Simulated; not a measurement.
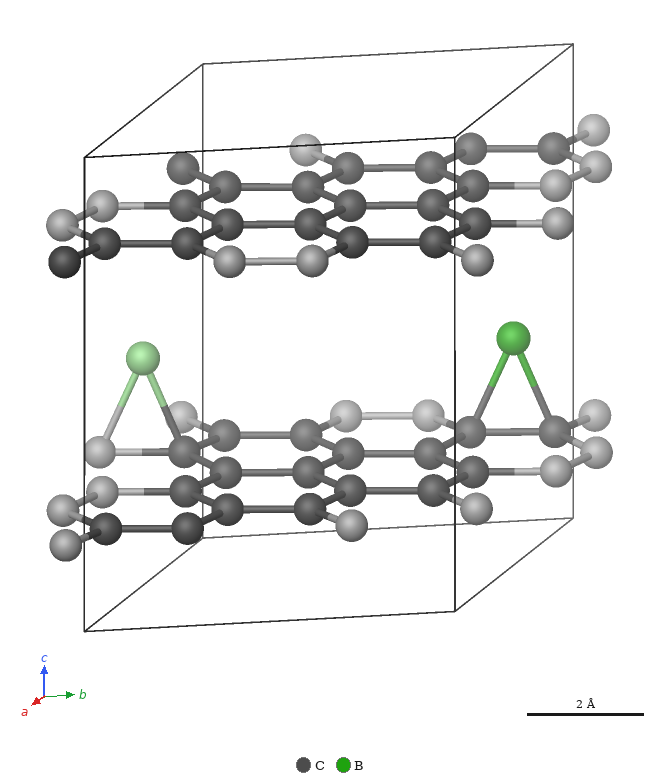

**Figure 1.** The starting structure (ball-and-stick view of the cell of the calculation, seen slightly off an axis; neighbours outside the cell are drawn fainter).

**BC$_{28}$: nudged elastic band (part 1 of 3)**

System: BC$_{28}$ (defect cell, 29 atoms in the cell).
Method: DFT PBE, scalar-relativistic, plane waves, PAW, no spin polarisation.

The structure derives from a Materials Project entry. It belongs to a series of runs on one base structure; here: climbing-image band for the jump of B by 1.75 A.

What the program printed
```
Warning: neb: disabling space-group detection — the band's intermediate images generally break the endpoint symmetry, so no spatial operation reduces the k-mesh or symmetrises the density, except that a semilocal band can use its path's symmetry ahead of convergence; time reversal is kept, so that k and −k are solved as one point where they differ and the mesh holds both, and exact exchange and, on two spinor components, a DFT+U term hold to it where the run has them: on two components no moment then forms, and a state that bears one, which a typed moment (crystal.atoms[].spin; refused beside efield: under a hybrid functional) reaches, can lie lower, under hf by electronvolts; crystal.symmetry.detect: false (a key that needs symmetry detection or time reversal refuses this as the deck is read) with time_reversal: false beside it drops time reversal too
Engine: dft, x86_64-unknown-linux-gnu
Pseudopotentials: kind: paw
Pseudopotential: C, paw, valence charge 4, recommended cutoff 420 eV (normal), C.paw
Pseudopotential: B, paw, valence charge 3, recommended cutoff 420 eV (normal), B.paw
Functional definition: PBE
  parameter kappa = 0.804
  parameter beta = 0.06672455060314922
  exchange = pbe_x(kappa = kappa, mu = beta*pi^2/3)
  correlation = pbe_c(beta = beta)
parallel-image band execution: 3 concurrent image workers
NEB image 0
Crystal: 29 atoms, lattice volume = 312.214 Å³
Basis set: ecut = 420 eV, 6089 PW (Γ), exchange–correlation on 90×90×120 points (8 copies of the dense FFT grid, shifted against one another)
Bands: 87, of which v1, the nominal top of the filled ones, is band 58 counted from 1 (57 counted from 0)
Symmetry: 1 space group operations
k-points: 26 of 48 (time reversal used)
Non-local potential: C, projectors of the file, l = 0: 2, l = 1: 2, l = 2: 1
Non-local potential: B, projectors of the file, l = 0: 2, l = 1: 2, l = 2: 1
PAW form: soft (Blöchl's): semilocal exchange-correlation on the pseudo side does not see the compensation charge
PAW one-centre angular grid: C, 110 points (default); XC on 64 Gauss nodes
PAW one-centre angular grid: B, 110 points (default); XC on 64 Gauss nodes
Initial density: superposition of atomic densities (neutral atoms: chi_scale 0, normalization atom), corrected by the library's trained network
Initial wavefunctions: pseudopotential atomic-orbital guess
Functional: x = pbe(κ = 0.804, μ = 0.2195149727645171), c = pbe(β = 0.06672455060314922)
SCF iter   1: F=—  HF=-7176.903971 eV  |F-HF|=—  |Δ(HF+E_count)|=         —  Δρ=4.24e-3  dr2=7.94e-2  ethr=1.77e-3  ⟨swp⟩=10.9  Hψ=14156  notcnv=0  defer=279
preconditioner: auto → Resta (q_TF=auto, 2.310 Å⁻¹)  ε∞=3.3  [insulator: Δε(μ)=0.333 eV  Ē_g=14.938 eV  σ=0.100 eV  W_gap=0.98  n_scr=60 (ndim 8)  ℏωp=22.5 eV  f_vac=0.162  D(μ)=0.23/eV (n_scr^D=0)  ε∞_Penn≈3.3]
SCF iter   2: F=—  HF=-7176.897539 eV  |F-HF|=—  |Δ(HF+E_count)|=   6.43e-3  Δρ=2.09e-3  dr2=2.21e-2  ethr=6.91e-5  ⟨swp⟩=2.7  Hψ=3783  notcnv=0  defer=390
SCF iter   3: F=—  HF=-7176.897647 eV  |F-HF|=—  |Δ(HF+E_count)|=   1.07e-4  Δρ=6.01e-4  dr2=3.07e-3  ethr=1.92e-5  ⟨swp⟩=2.3  Hψ=3107  notcnv=0  defer=390
SCF iter   4: F=—  HF=-7176.897485 eV  |F-HF|=—  |Δ(HF+E_count)|=   1.62e-4  Δρ=2.26e-4  dr2=3.64e-4  ethr=2.67e-6  ⟨swp⟩=2.0  Hψ=2607  notcnv=0  defer=390
SCF iter   5: F=—  HF=-7176.897480 eV  |F-HF|=—  |Δ(HF+E_count)|=   4.50e-6  Δρ=9.21e-5  dr2=3.53e-5  ethr=3.17e-7  ⟨swp⟩=2.0  Hψ=2867  notcnv=0  defer=390
SCF iter   6: F=—  HF=-7176.897345 eV  |F-HF|=—  |Δ(HF+E_count)|=   1.36e-4  Δρ=2.97e-5  dr2=3.44e-6  ethr=3.07e-8  ⟨swp⟩=2.0  Hψ=3359  notcnv=0  defer=440
SCF iter   7: F=—  HF=-7176.897346 eV  |F-HF|=—  |Δ(HF+E_count)|=   1.43e-6  Δρ=8.07e-6  dr2=2.52e-7  ethr=2.99e-9  ⟨swp⟩=2.0  Hψ=3087  notcnv=0  defer=442
SCF iter   8: F=-7176.897346 eV  HF=-7176.897346 eV  |F-HF|=2.60e-8  |Δ(HF+E_count)|=   1.64e-7  Δρ=4.15e-6  dr2=6.22e-8  ethr=8.70e-11  ⟨swp⟩=4.9  Hψ=7086  notcnv=0
SCF 1 converged in 8 iterations: F = -7176.897346 eV  dr2 = 6.22e-8
  greatest PAW one-centre occupation: 0.674 electrons in one spin orbital (limit 2), on the C atom at site 13 (counted from 0), in its partial waves of l = 0
NSCF: frozen V_eff on 26 k-points
NEB image 4
SCF iter   1: F=—  HF=-7176.904519 eV  |F-HF|=—  |Δ(HF+E_count)|=         —  Δρ=4.25e-3  dr2=7.97e-2  ethr=1.77e-3  ⟨swp⟩=11.2  Hψ=14477  notcnv=0  defer=295
preconditioner: auto → Resta (q_TF=auto, 2.310 Å⁻¹)  ε∞=3.3  [insulator: Δε(μ)=0.333 eV  Ē_g=14.937 eV  σ=0.100 eV  W_gap=0.98  n_scr=60 (ndim 8)  ℏωp=22.5 eV  f_vac=0.162  D(μ)=0.23/eV (n_scr^D=0)  ε∞_Penn≈3.3]
SCF iter   2: F=—  HF=-7176.897515 eV  |F-HF|=—  |Δ(HF+E_count)|=   7.00e-3  Δρ=2.09e-3  dr2=2.20e-2  ethr=6.93e-5  ⟨swp⟩=2.8  Hψ=3808  notcnv=0  defer=394
SCF iter   3: F=—  HF=-7176.897643 eV  |F-HF|=—  |Δ(HF+E_count)|=   1.27e-4  Δρ=6.01e-4  dr2=3.10e-3  ethr=1.92e-5  ⟨swp⟩=2.5  Hψ=3091  notcnv=0  defer=394
SCF iter   4: F=—  HF=-7176.897492 eV  |F-HF|=—  |Δ(HF+E_count)|=   1.50e-4  Δρ=2.26e-4  dr2=3.62e-4  ethr=2.69e-6  ⟨swp⟩=2.0  Hψ=2647  notcnv=0  defer=394
SCF iter   5: F=—  HF=-7176.897493 eV  |F-HF|=—  |Δ(HF+E_count)|=   1.17e-6  Δρ=9.24e-5  dr2=3.56e-5  ethr=3.15e-7  ⟨swp⟩=2.0  Hψ=2932  notcnv=0  defer=394
SCF iter   6: F=—  HF=-7176.897345 eV  |F-HF|=—  |Δ(HF+E_count)|=   1.49e-4  Δρ=2.93e-5  dr2=3.31e-6  ethr=3.09e-8  ⟨swp⟩=2.0  Hψ=3377  notcnv=0  defer=452
SCF iter   7: F=—  HF=-7176.897346 eV  |F-HF|=—  |Δ(HF+E_count)|=   1.49e-6  Δρ=7.93e-6  dr2=2.42e-7  ethr=2.88e-9  ⟨swp⟩=2.0  Hψ=3090  notcnv=0  defer=455
SCF iter   8: F=-7176.897346 eV  HF=-7176.897346 eV  |F-HF|=2.71e-8  |Δ(HF+E_count)|=   1.57e-7  Δρ=4.21e-6  dr2=6.27e-8  ethr=8.70e-11  ⟨swp⟩=4.9  Hψ=7076  notcnv=0
SCF 2 converged in 8 iterations: F = -7176.897346 eV  dr2 = 6.27e-8
[... from here on the iterations of each SCF are left out, up to the last one ...]
NSCF: frozen V_eff on 26 k-points
NEB end point (image 0): max|allowed force component| = 1.305e-2 eV/Å (the criterion of neb.relax_end_points is 1.000e-2)
NEB end point (image 4): max|allowed force component| = 1.305e-2 eV/Å (the criterion of neb.relax_end_points is 1.000e-2)
NEB image 1
preconditioner: auto → LDOS  [metal: Δε(μ)=0.082 eV  Ē_g=14.815 eV  σ=0.100 eV  W_gap=0.41  n_scr=60 (ndim 8)  ℏωp=22.5 eV  f_vac=0.154  D(μ)=2.32/eV (n_scr^D=8)  β→1.0]
SCF 3 converged in 10 iterations: F = -7176.565405 eV  dr2 = 1.72e-8
NEB image 2
preconditioner: auto → LDOS  [metal: Δε(μ)=0.020 eV  Ē_g=14.813 eV  σ=0.100 eV  W_gap=0.11  n_scr=60 (ndim 8)  ℏωp=22.5 eV  f_vac=0.155  D(μ)=4.09/eV (n_scr^D=22)  β→1.0]
SCF 4 converged in 9 iterations: F = -7176.272492 eV  dr2 = 1.19e-8
NEB image 3
preconditioner: auto → LDOS  [metal: Δε(μ)=0.017 eV  Ē_g=14.815 eV  σ=0.100 eV  W_gap=0.10  n_scr=60 (ndim 8)  ℏωp=22.5 eV  f_vac=0.154  D(μ)=2.37/eV (n_scr^D=8)  β→1.0]
SCF 5 converged in 10 iterations: F = -7176.564767 eV  dr2 = 1.73e-8
NEB iter   1: max|band force component| = 1.038e0 eV/Å  barrier→ = 0.6249 eV  barrier← = 0.6249 eV  Δτ_max = 0.1637 Å  (45 SCF iters)
NEB image 1
Initial density: handed on by an earlier stage of this run
Initial wavefunctions: those handed on with the density
preconditioner: auto → LDOS  [insulator: Δε(μ)=0.171 eV  Ē_g=14.773 eV  σ=0.100 eV  W_gap=0.77  n_scr=60 (ndim 8)  ℏωp=22.5 eV  f_vac=0.169  D(μ)=1.84/eV (n_scr^D=2)  ε∞_Penn≈3.3  β→1.0]
SCF 6 converged in 9 iterations: F = -7176.753413 eV  dr2 = 4.80e-8
NEB image 2
preconditioner: auto → LDOS  [metal: Δε(μ)=0.041 eV  Ē_g=14.729 eV  σ=0.100 eV  W_gap=0.23  n_scr=60 (ndim 8)  ℏωp=22.5 eV  f_vac=0.193  D(μ)=2.95/eV (n_scr^D=8)  β→1.0]
SCF 7 converged in 10 iterations: F = -7176.343065 eV  dr2 = 2.67e-9
NEB image 3
preconditioner: auto → LDOS  [insulator: Δε(μ)=0.139 eV  Ē_g=14.774 eV  σ=0.100 eV  W_gap=0.67  n_scr=60 (ndim 8)  ℏωp=22.5 eV  f_vac=0.168  D(μ)=1.99/eV (n_scr^D=2)  ε∞_Penn≈3.3  β→1.0]
SCF 8 converged in 9 iterations: F = -7176.755467 eV  dr2 = 9.79e-8
NEB iter   2: max|band force component| = 7.959e-1 eV/Å  barrier→ = 0.5543 eV  barrier← = 0.5543 eV  Δτ_max = 0.2000 Å  (28 SCF iters)
[... from here on the SCF iterations and repeated set-up lines of each step are left out, up to the last step ...]
NEB image 1
SCF 9 converged in 10 iterations: F = -7176.791617 eV  dr2 = 5.09e-8
NEB image 2
SCF 10 converged in 8 iterations: F = -7176.359889 eV  dr2 = 1.86e-8
NEB image 3
SCF 11 converged in 10 iterations: F = -7176.790232 eV  dr2 = 4.00e-8
NEB iter   3: max|band force component| = 6.467e-1 eV/Å  barrier→ = 0.5375 eV  barrier← = 0.5375 eV  Δτ_max = 0.1005 Å  (28 SCF iters)
NEB image 1
SCF 12 converged in 9 iterations: F = -7176.861673 eV  dr2 = 4.68e-8
NEB image 2
SCF 13 converged in 8 iterations: F = -7176.402847 eV  dr2 = 3.28e-8
NEB image 3
SCF 14 converged in 9 iterations: F = -7176.861101 eV  dr2 = 6.55e-8
NEB iter   4: max|band force component| = 3.103e-1 eV/Å  barrier→ = 0.4945 eV  barrier← = 0.4945 eV  CI = image 2  Δτ_max = 0.1657 Å  (26 SCF iters)
NEB image 1
SCF 15 converged in 8 iterations: F = -7176.870542 eV  dr2 = 3.52e-8
NEB image 2
SCF 16 converged in 8 iterations: F = -7176.389407 eV  dr2 = 2.66e-8
NEB image 3
SCF 17 converged in 8 iterations: F = -7176.875632 eV  dr2 = 2.11e-8
NEB iter   5: max|band force component| = 1.336e-1 eV/Å  barrier→ = 0.5079 eV  barrier← = 0.5079 eV  CI = image 2  Δτ_max = 0.1836 Å  (24 SCF iters)
NEB image 1
SCF 18 converged in 8 iterations: F = -7176.866682 eV  dr2 = 3.17e-8
NEB image 2
SCF 19 converged in 9 iterations: F = -7176.419172 eV  dr2 = 1.52e-8
NEB image 3
SCF 20 converged in 9 iterations: F = -7176.856548 eV  dr2 = 1.81e-8
NEB iter   6: max|band force component| = 1.508e-1 eV/Å  barrier→ = 0.4782 eV  barrier← = 0.4782 eV  CI = image 2  Δτ_max = 0.0911 Å  (26 SCF iters)
NEB image 1
SCF 21 converged in 8 iterations: F = -7176.863542 eV  dr2 = 2.15e-8
NEB image 2
SCF 22 converged in 7 iterations: F = -7176.430605 eV  dr2 = 4.13e-8
NEB image 3
SCF 23 converged in 9 iterations: F = -7176.863363 eV  dr2 = 8.20e-9
NEB iter   7: max|band force component| = 1.089e-1 eV/Å  barrier→ = 0.4667 eV  barrier← = 0.4667 eV  CI = image 2  Δτ_max = 0.0628 Å  (24 SCF iters)
NEB image 1
SCF 24 converged in 7 iterations: F = -7176.860997 eV  dr2 = 2.66e-8
NEB image 2
SCF 25 converged in 7 iterations: F = -7176.435360 eV  dr2 = 5.59e-8
NEB image 3
SCF 26 converged in 7 iterations: F = -7176.862961 eV  dr2 = 6.06e-8
NEB iter   8: max|band force component| = 5.637e-2 eV/Å  barrier→ = 0.4620 eV  barrier← = 0.4620 eV  CI = image 2  Δτ_max = 0.0333 Å  (21 SCF iters)
NEB image 1
preconditioner: auto → Resta (q_TF=auto, 2.310 Å⁻¹)  ε∞=3.3  [insulator: Δε(μ)=0.262 eV  Ē_g=14.885 eV  σ=0.100 eV  W_gap=0.93  n_scr=60 (ndim 8)  ℏωp=22.5 eV  f_vac=0.171  D(μ)=0.42/eV (n_scr^D=0)  ε∞_Penn≈3.3]
SCF 27 converged in 6 iterations: F = -7176.859899 eV  dr2 = 9.03e-8
NEB image 2
preconditioner: auto → LDOS  [metal: Δε(μ)=0.037 eV  Ē_g=14.701 eV  σ=0.100 eV  W_gap=0.21  n_scr=60 (ndim 8)  ℏωp=22.5 eV  f_vac=0.192  D(μ)=2.80/eV (n_scr^D=8)  β→1.0]
SCF 28 converged in 7 iterations: F = -7176.435197 eV  dr2 = 1.49e-8
NEB image 3
iter 1 solved again at ethr=1.93e-5 eV; its pass at ethr=3.10e-3 eV (dr2=2.21e-2 eV) is discarded
SCF iter   1: F=—  HF=-7176.868924 eV  |F-HF|=—  |Δ(HF+E_count)|=         —  Δρ=4.15e-3  dr2=2.22e-2  ethr=1.93e-5  ⟨swp⟩=2.2  Hψ=8418  notcnv=0
preconditioner: auto → Resta (q_TF=auto, 2.310 Å⁻¹)  ε∞=3.3  [insulator: Δε(μ)=0.271 eV  Ē_g=14.884 eV  σ=0.100 eV  W_gap=0.94  n_scr=60 (ndim 8)  ℏωp=22.5 eV  f_vac=0.171  D(μ)=0.44/eV (n_scr^D=0)  ε∞_Penn≈3.3]
SCF iter   2: F=—  HF=-7176.864177 eV  |F-HF|=—  |Δ(HF+E_count)|=   4.75e-3  Δρ=2.16e-3  dr2=5.48e-3  ethr=1.93e-5  ⟨swp⟩=1.0  Hψ=2262  notcnv=0
SCF iter   3: F=—  HF=-7176.862965 eV  |F-HF|=—  |Δ(HF+E_count)|=   1.21e-3  Δρ=1.36e-4  dr2=5.22e-5  ethr=4.76e-6  ⟨swp⟩=2.5  Hψ=3878  notcnv=0
SCF iter   4: F=—  HF=-7176.862615 eV  |F-HF|=—  |Δ(HF+E_count)|=   3.50e-4  Δρ=3.99e-5  dr2=6.24e-6  ethr=4.54e-8  ⟨swp⟩=2.0  Hψ=3627  notcnv=0
SCF iter   5: F=—  HF=-7176.862615 eV  |F-HF|=—  |Δ(HF+E_count)|=   3.29e-7  Δρ=1.45e-5  dr2=1.09e-6  ethr=5.42e-9  ⟨swp⟩=2.1  Hψ=3121  notcnv=0
SCF iter   6: F=—  HF=-7176.862615 eV  |F-HF|=—  |Δ(HF+E_count)|=   2.09e-7  Δρ=6.96e-6  dr2=2.05e-7  ethr=9.47e-10  ⟨swp⟩=2.0  Hψ=3273  notcnv=0
SCF iter   7: F=-7176.862615 eV  HF=-7176.862615 eV  |F-HF|=4.02e-9  |Δ(HF+E_count)|=   1.06e-8  Δρ=1.38e-6  dr2=1.02e-8  ethr=8.70e-11  ⟨swp⟩=4.0  Hψ=6572  notcnv=0
SCF 29 converged in 7 iterations: F = -7176.862615 eV  dr2 = 1.02e-8
NEB image 1
NSCF: frozen V_eff on 26 k-points
NEB image 3
NSCF: frozen V_eff on 26 k-points
NEB image 2
NSCF: frozen V_eff on 26 k-points
the band table was solved once a step of the walk had ended and its energy, with any forces and stress, was formed, with the checks that follow a solve (11971 applications of the Hamiltonian). They found nothing against the state; the energy, forces and stress were not computed again (output.eigenvalues in the input reference)
NEB iter   9: max|band force component| = 3.864e-2 eV/Å  barrier→ = 0.4621 eV  barrier← = 0.4621 eV  CI = image 2  Δτ_max = 0.0000 Å  (20 SCF iters)
```

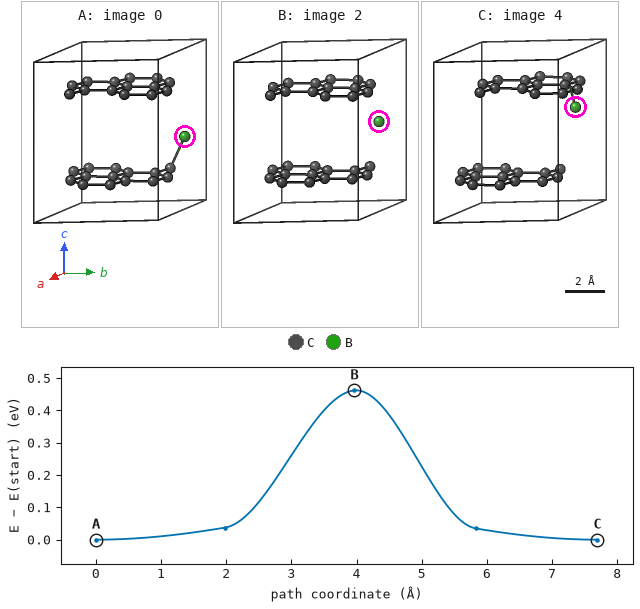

**Figure 2.** Images of the last band (counted from 0; ball-and-stick, simulation cell, seen slightly off an axis), with the moving atom and its periodic copies ringed, above the energy along the path; the line is a cubic interpolation that uses the forces. The highest image is number 2, 0.462 eV above the start and 0.462 eV above the end (the climbing image); start and end have the same energy. The path is 7.70 Å long, and B29 moves most (1.75 Å). The band converged in 9 iterations.

```
SCF converged after 7 iterations
Free energy (F): -7176.435197 eV
Harris-Foulkes:  -7176.435197 eV  (|F-HF|=8.54e-9)
Internal energy: -7176.420753 eV  (E = F + TS)
E sigma→0 (E₀):  -7176.427975 eV
Entropy (-TS):   -0.014444 eV (-0.498 meV/atom)
Fermi energy:    5.764576 eV
--- Per-component energies (eV) ---
  E_band       = -458.535258
  E_kinetic    = 2578.423907
  E_local      = -6114.743845  (includes V_loc(G=0)·N_el)
  E_nonlocal   = 782.260976
  E_hartree    = 2092.242445
  E_xc         = -1371.620378
  E_vxc        = -1696.141534  (∫ρ·V_xc dr)
  E_paw        = -2859.842022  (= ΣΔE_a)
  E_vpaw       = -192.818686  (= ΣTr[D̂ρ^β])
  E_aug_tail   = 0.000212  (compensation charges beyond the density's cutoff)
  E_ewald      = -2283.142048
  E_smearing   = -0.014444  (= −TS)
  E_closure    = 0.000000  (closes the sum)
  Σ components = -7176.435197   (vs F -7176.435197, Δ=0.00e0)
--- Forces (eV/Å), atoms counted from 1 ---
  atom   1  C      0.00118640    -0.00028880    -0.01278529
  atom   2  C     -0.00421634     0.00313497     0.00205802
  atom   3  C     -0.00116613    -0.00574776     0.00477617
  atom   4  C     -0.00692054    -0.00391749    -0.00596267
  atom   5  C     -0.01157324     0.00240841     0.00131002
  atom   6  C     -0.01200134     0.01340132    -0.01000908
  atom   7  C     -0.00575000     0.00674575     0.00243756
  atom   8  C      0.00394389     0.01193936     0.01355936
  atom   9  C      0.00402654    -0.00187040    -0.00457170
  atom  10  C      0.01262116     0.00432539     0.00011584
  atom  11  C     -0.01146427     0.00092389     0.00105756
  atom  12  C     -0.01848803     0.00460716     0.00150958
  atom  13  C     -0.01818944     0.01053183     0.00066398
  atom  14  C      0.00038328     0.01403968    -0.00555038
  atom  15  C      0.00668659     0.00088539    -0.00069731
  atom  16  C     -0.00168842     0.00281340     0.00327317
  atom  17  C      0.00811955     0.00582142    -0.00580262
  atom  18  C      0.00916546     0.00974655    -0.00977526
  atom  19  C      0.00892594    -0.00688023     0.00657428
  atom  20  C      0.00883472    -0.00027097    -0.01676924
  atom  21  C     -0.00188826    -0.00887868     0.00324378
  atom  22  C     -0.01506639    -0.01116149    -0.00280693
  atom  23  C     -0.00465495    -0.00804465     0.00979129
  atom  24  C      0.00515778    -0.00658455    -0.00281021
  atom  25  C      0.01819090    -0.00279796    -0.01597761
  atom  26  C      0.01489681     0.00218113     0.00989216
  atom  27  C      0.00533648    -0.01076797    -0.00130815
  atom  28  C      0.00095071    -0.01200727    -0.00908725
  atom  29  B      0.00464639    -0.01427704     0.04382043
  max |Σ_I F_I| component: 1.70e-4 eV/Å
--- Band table (eV; the first three rows and the last of 26) ---
  k-point 0: bands = ["-14.5416", "-14.4942", "-11.3465", "-11.2952", "-11.2770", "-11.2560", "-11.2383", "-11.2170", "-11.1894", "-11.1774", "-11.1585", "-11.1464", "-11.1412", "-11.1103", "-5.1081", "-5.1005", "-5.0848", "-5.0803", "-5.0767", "-5.0728", "-5.0684", "-5.0664", "-5.0581", "-5.0514", "-5.0471", "-5.0376", "-3.3680", "-2.5273", "-2.3403", "-2.3263", "-2.3137", "-2.3101", "-2.2949", "-2.2918", "-2.2755", "-2.2667", "-2.2657", "-2.2576", "-2.2562", "-2.2533", "-0.5115", "0.5814", "0.6423", "0.8639", "1.0214", "1.0381", "1.0860", "1.2494", "1.2988", "1.4408", "1.4581", "1.5015", "1.9774", "1.9802", "1.9850", "1.9922", "2.8920", "6.4917", "6.5317", "7.7362", "8.6562", "8.7264", "8.7631", "8.8499", "8.9604", "8.9884", "9.0959", "9.1228", "9.1273", "9.1760", "9.1797", "9.1917", "9.6930", "11.6065", "12.3460", "12.3493", "12.5471", "13.3154", "13.3281", "13.3344", "13.3461", "13.5975", "13.7872", "13.9671", "14.4443", "14.4618", "14.4908"]
  k-point 1: bands = ["-14.5304", "-14.5057", "-11.3368", "-11.3051", "-11.2682", "-11.2475", "-11.2471", "-11.2257", "-11.1825", "-11.1705", "-11.1654", "-11.1533", "-11.1345", "-11.1171", "-5.1024", "-5.0956", "-5.0858", "-5.0821", "-5.0807", "-5.0722", "-5.0678", "-5.0624", "-5.0562", "-5.0534", "-5.0511", "-5.0424", "-3.2329", "-2.7187", "-2.3389", "-2.3275", "-2.3097", "-2.3069", "-2.2994", "-2.2970", "-2.2709", "-2.2645", "-2.2632", "-2.2620", "-2.2582", "-2.2571", "-0.3890", "0.7023", "0.7056", "0.7699", "1.0930", "1.1158", "1.1331", "1.1410", "1.1783", "1.3349", "1.3527", "1.3987", "1.9780", "1.9796", "1.9851", "1.9919", "3.0718", "6.5798", "6.6245", "7.5214", "8.7762", "8.8150", "8.8844", "8.9094", "8.9163", "8.9404", "9.0269", "9.0447", "9.0632", "9.2425", "9.2659", "9.3551", "9.7284", "10.8272", "12.8311", "12.8391", "13.0506", "13.3210", "13.3265", "13.3320", "13.3424", "13.6103", "13.6245", "13.8063", "14.1509", "14.1556", "14.2860"]
```

Timing: a run of the PBE path search behind this (29 atoms in its input) took 6.1 min on 4 threads of AMD EPYC 9R14 (Zen 4), with a peak memory of 2.6 GiB. The command was `dft run input.yaml --threads 4 --pin off --max-ram 8192MiB --backend cpu --events-out ev --progress --plain --runs-dir out`. The host was shared, and the program was a development build.
